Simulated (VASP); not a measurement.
**Electronic-structure run, with input and output: Al2O3 (part 2 of 2)**

The same run, continued: Al2O3 (10 atoms in the cell); Kohn-Sham DFT of a periodic cell, revTPSS, VASP PAW PBE potentials, recommended, no spin polarisation (VASP 6.6.1); cutoff 520 eV, 6×3×9 k-mesh, fermi-dirac of 0.05 eV. The structure derives from a Materials Project entry.

Geometry of the input (Å; fractional positions):
```
4.6138  0.0000  0.0000
0.0000  9.5633  0.0000
0.0000  0.0000  3.1199
Al 0.9830  0.8246  0.0000
Al 0.0170  0.1754  0.0000
Al 0.4830  0.6754  0.5000
Al 0.5170  0.3246  0.5000
O  0.5000  0.5000  0.5000
O  0.1236  0.7530  0.5000
O  0.3764  0.2530  0.0000
O  0.6236  0.7470  0.0000
O  0.0000  0.0000  0.0000
O  0.8764  0.2470  0.5000
```

Parts of OUTCAR, continued:
```
   IVDW    =     0    specifies the selected vdW correction
   LEPSILON=     F    determine dielectric tensor
   LRPA    =     F    only Hartree local field effects (RPA)
 non-spin polarized calculation
  energy-cutoff  :      520.00
  volume of cell :      137.66
 maximum number of plane-waves:      3737
 NGX is ok and might be reduce to    36
   NGX = 17   NGY = 35   NGZ = 11

 number of electron      48.0000028 magnetization

 Free energy of the ion-electron system (eV)
  ---------------------------------------------------
  ext. energy  EPLUGINS =         0.00000000
  ---------------------------------------------------
  free energy    TOTEN  =       -88.90743933 eV

  energy without entropy =      -88.90743933  energy(sigma->0) =      -88.90743933

 E-fermi :   2.9046     XC(G=0):  -8.9231     alpha+bet :-10.3964

 val. band max:        1.7571917281   @ k =   0.0000   0.0000   0.0000
 cond. band min:       5.4420992134   @ k =   0.0000   0.0000   0.0000
 fundamental gap:      3.6849074854
 Fermi energy:         2.9045806748

 k-point     1 :       0.0000    0.0000    0.0000
  band No.  band energies     occupation
      1     -17.8532      2.00000
      2     -17.7829      2.00000
      3     -16.5555      2.00000
      4     -16.5311      2.00000
      5     -15.2283      2.00000
      6     -15.1206      2.00000
      7      -5.0305      2.00000
      8      -4.5339      2.00000
      9      -2.9418      2.00000
     10      -2.5300      2.00000
     11      -2.5225      2.00000
     12      -2.4917      2.00000
     13      -1.9512      2.00000
     14      -1.5158      2.00000
     15      -1.5154      2.00000
     16      -1.2593      2.00000
     17      -1.2451      2.00000
     18      -0.4687      2.00000
     19       0.1233      2.00000
     20       0.4391      2.00000
     21       0.6963      2.00000
     22       1.2333      2.00000
     23       1.6958      2.00000
     24       1.7572      2.00000
     25       5.4421      0.00000
     26       6.9787      0.00000
     27       8.1306      0.00000
     28       8.8431      0.00000
     29       9.1247      0.00000
     30       9.9807      0.00000

 k-point     2 :       0.1667    0.0000    0.0000
  band No.  band energies     occupation
      1     -17.7786      2.00000
      2     -17.7094      2.00000
      3     -16.6599      2.00000
      4     -16.6274      2.00000
      5     -15.2152      2.00000
      6     -15.1243      2.00000
      7      -4.8580      2.00000
      8      -4.3341      2.00000
      9      -2.8236      2.00000
     10      -2.7038      2.00000
     11      -2.4488      2.00000
     12      -2.4186      2.00000
     13      -1.8814      2.00000
     14      -1.8252      2.00000
     15      -1.3780      2.00000
     16      -1.3578      2.00000
     17      -1.3412      2.00000
     18      -0.4819      2.00000
     19      -0.1647      2.00000
     20       0.1528      2.00000
     21       0.7047      2.00000
     22       1.1791      2.00000
     23       1.7023      2.00000
     24       1.7551      2.00000
     25       5.8699      0.00000
     26       7.2978      0.00000
     27       8.2496      0.00000
     28       8.8938      0.00000
     29       9.2732      0.00000
     30      10.0958      0.00000

 k-point     3 :       0.3333    0.0000    0.0000
  band No.  band energies     occupation
      1     -17.5678      2.00000
      2     -17.5021      2.00000
      3     -16.9272      2.00000
      4     -16.8801      2.00000
      5     -15.1863      2.00000
      6     -15.1361      2.00000
      7      -4.3952      2.00000
      8      -3.7874      2.00000
      9      -3.1639      2.00000
     10      -2.4867      2.00000
     11      -2.3286      2.00000
     12      -2.2410      2.00000
     13      -2.2124      2.00000
     14      -1.6604      2.00000
     15      -1.6142      2.00000
     16      -1.5930      2.00000
     17      -1.5348      2.00000
     18      -0.6880      2.00000
     19      -0.5162      2.00000
     20      -0.3775      2.00000
     21       0.7521      2.00000
     22       1.0337      2.00000
     23       1.7180      2.00000
     24       1.7481      2.00000
     25       6.8682      0.00000
     26       7.9636      0.00000
     27       8.4630      0.00000
     28       8.7799      0.00000
     29       9.6167      0.00000
     30      10.2270      0.00000

 k-point     4 :       0.5000    0.0000    0.0000
  band No.  band energies     occupation
      1     -17.2611      2.00000
      2     -17.2611      2.00000
      3     -17.2024      2.00000
      4     -17.2024      2.00000
      5     -15.1574      2.00000
      6     -15.1574      2.00000
      7      -3.7776      2.00000
      8      -3.7776      2.00000
      9      -3.0423      2.00000
     10      -3.0423      2.00000
     11      -2.0021      2.00000
     12      -2.0021      2.00000
     13      -1.9395      2.00000
     14      -1.9395      2.00000
     15      -1.9140      2.00000
     16      -1.9140      2.00000
     17      -1.2509      2.00000
     18      -1.2509      2.00000
     19      -0.5377      2.00000
     20      -0.5377      2.00000
     21       0.8679      2.00000
     22       0.8679      2.00000
     23       1.7351      2.00000
     24       1.7351      2.00000
     25       7.9752      0.00000
     26       7.9752      0.00000
     27       8.4691      0.00000
     28       8.4691      0.00000
     29       9.9907      0.00000
     30       9.9907      0.00000

 k-point     5 :       0.0000    0.3333    0.0000
  band No.  band energies     occupation
      1     -17.8363      2.00000
      2     -17.8011      2.00000
      3     -16.5487      2.00000
      4     -16.5366      2.00000
      5     -15.2014      2.00000
      6     -15.1477      2.00000
      7      -4.9159      2.00000
      8      -4.6682      2.00000
      9      -2.8996      2.00000
     10      -2.7396      2.00000
     11      -2.5149      2.00000
     12      -2.4995      2.00000
     13      -1.6840      2.00000
     14      -1.5535      2.00000
     15      -1.3094      2.00000
     16      -1.2557      2.00000
     17      -1.2486      2.00000
     18      -0.7475      2.00000
     19       0.1686      2.00000
     20       0.3028      2.00000
     21       0.8873      2.00000
     22       1.1312      2.00000
     23       1.7111      2.00000
     24       1.7418      2.00000
     25       5.7646      0.00000
     26       6.4920      0.00000
     27       8.3205      0.00000
     28       8.6512      0.00000
     29       9.5441      0.00000
     30      10.1450      0.00000

 [... the levels of 18 k-points are left out ...]

 k-point    24 :       0.5000    0.3333    0.2222
  band No.  band energies     occupation
      1     -17.1017      2.00000
      2     -17.1017      2.00000
      3     -17.0623      2.00000
      4     -17.0623      2.00000
      5     -15.0969      2.00000
      6     -15.0969      2.00000
      7      -4.2170      2.00000
      8      -4.2170      2.00000
      9      -3.8371      2.00000
     10      -3.8371      2.00000
     11      -2.5883      2.00000
     12      -2.5883      2.00000
     13      -2.0576      2.00000
     14      -2.0576      2.00000
     15      -1.3774      2.00000
     16      -1.3774      2.00000
     17      -0.7537      2.00000
     18      -0.7537      2.00000
     19      -0.5625      2.00000
     20      -0.5625      2.00000
     21       0.9282      2.00000
     22       0.9282      2.00000
     23       1.2009      2.00000
     24       1.2009      2.00000
     25       8.9450      0.00000
     26       8.9450      0.00000
     27       9.0354      0.00000
     28       9.0354      0.00000
     29      10.4127      0.00000
     30      10.4127      0.00000

 [... further k-points ...]

------------------------ aborting loop because EDIFF is reached ----------------------------------------

  FORCE on cell =-STRESS in cart. coord.  units (eV):
  Direction    XX          YY          ZZ          XY          YZ          ZX
  --------------------------------------------------------------------------------------
  -------------------------------------------------------------------------------------
  Total       -0.2154984      0.4209032     -4.1628724     -0.0000000      0.0000000      0.0000000
  in kB       -2.5081635      4.8988488    -48.4512372     -0.0000000      0.0000000      0.0000000
  external PRESSURE =     -15.3535173 kB  Pullay stress =       0.0000000 kB

 VOLUME and BASIS-vectors are now :
 -----------------------------------------------------------------------------
  energy-cutoff  :      520.00
  volume of cell :      137.66
      direct lattice vectors                 reciprocal lattice vectors
     4.613777000  0.000000000  0.000000000     0.216742162  0.000000000  0.000000000
     0.000000000  9.563279000  0.000000000     0.000000000  0.104566645  0.000000000
     0.000000000  0.000000000  3.119862000     0.000000000  0.000000000  0.320526998

 POSITION                                       TOTAL-FORCE (eV/Angst)
 -----------------------------------------------------------------------------------
      4.53523      7.88562      0.00000        -0.043787     -0.051846      0.000000
      0.07855      1.67766      0.00000         0.043787      0.051846      0.000000
      2.22834      6.45930      1.55993        -0.043787      0.051846      0.000000
      2.38544      3.10398      1.55993         0.043787     -0.051846      0.000000
      2.30689      4.78164      1.55993         0.000000      0.000000      0.000000
      0.57042      7.20163      1.55993         0.151419     -0.109758     -0.000000
      1.73646      2.41999      0.00000        -0.151419     -0.109758      0.000000
      2.87731      7.14329      0.00000         0.151419      0.109758     -0.000000
      0.00000      0.00000      0.00000         0.000000      0.000000      0.000000
      4.04335      2.36165      1.55993        -0.151419      0.109758      0.000000
 -----------------------------------------------------------------------------------
    total drift:                                0.000000     -0.000000     -0.000000

  FREE ENERGIE OF THE ION-ELECTRON SYSTEM (eV)
  ---------------------------------------------------
  free  energy   TOTEN  =       -88.9074393255 eV

  energy  without entropy=      -88.9074393255  energy(sigma->0) =      -88.90743933
```

CONTCAR:
```
Al2O3
   1.00000000000000
     4.6137769999999998    0.0000000000000000    0.0000000000000000
     0.0000000000000000    9.5632789999999996    0.0000000000000000
     0.0000000000000000    0.0000000000000000    3.1198619999999999
  Al              O
     4     6
Direct
     0.9829750000000033    0.8245730000000009    0.0000000000000000
     0.0170249999999967    0.1754269999999991    0.0000000000000000
     0.4829750000000033    0.6754269999999991    0.5000000000000000
     0.5170249999999967    0.3245730000000009    0.5000000000000000
     0.5000000000000000    0.5000000000000000    0.5000000000000000
     0.1236350000000002    0.7530500000000018    0.5000000000000000
     0.3763649999999998    0.2530500000000018    0.0000000000000000
     0.6236350000000002    0.7469499999999982    0.0000000000000000
     0.0000000000000000    0.0000000000000000    0.0000000000000000
     0.8763649999999998    0.2469499999999982    0.5000000000000000

  0.00000000E+00  0.00000000E+00  0.00000000E+00
  0.00000000E+00  0.00000000E+00  0.00000000E+00
  0.00000000E+00  0.00000000E+00  0.00000000E+00
  0.00000000E+00  0.00000000E+00  0.00000000E+00
  0.00000000E+00  0.00000000E+00  0.00000000E+00
  0.00000000E+00  0.00000000E+00  0.00000000E+00
  0.00000000E+00  0.00000000E+00  0.00000000E+00
  0.00000000E+00  0.00000000E+00  0.00000000E+00
  0.00000000E+00  0.00000000E+00  0.00000000E+00
  0.00000000E+00  0.00000000E+00  0.00000000E+00
```

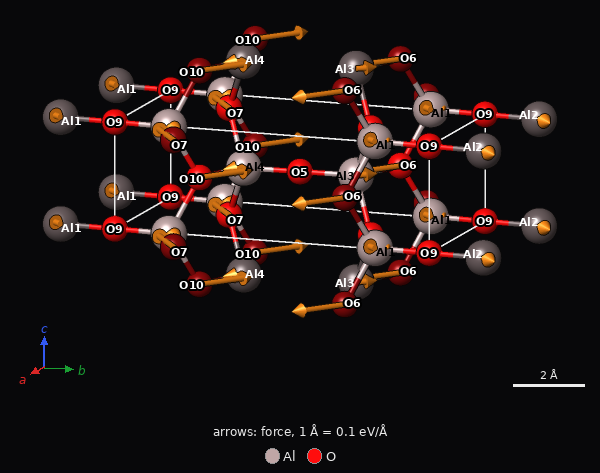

Figure 1. Forces on the atoms as orange arrows (ball-and-stick view of the cell of the calculation, seen slightly off an axis; neighbours outside the cell are drawn fainter; atoms are numbered from 1 in the order of the input). The largest act on O6, O7, O8, O10 (0.19 eV/Å); all 4 Al atoms (0.07 eV/Å). The geometry is not a stationary point of this energy.

The revTPSS band structure behind this (10 atoms in its input) needed 36 min on one MPI rank of AMD EPYC 7R13 (Zen 3). The command was `mpirun -np 1 vasp_std > vasp.out`. The host was shared, so the time is rough.
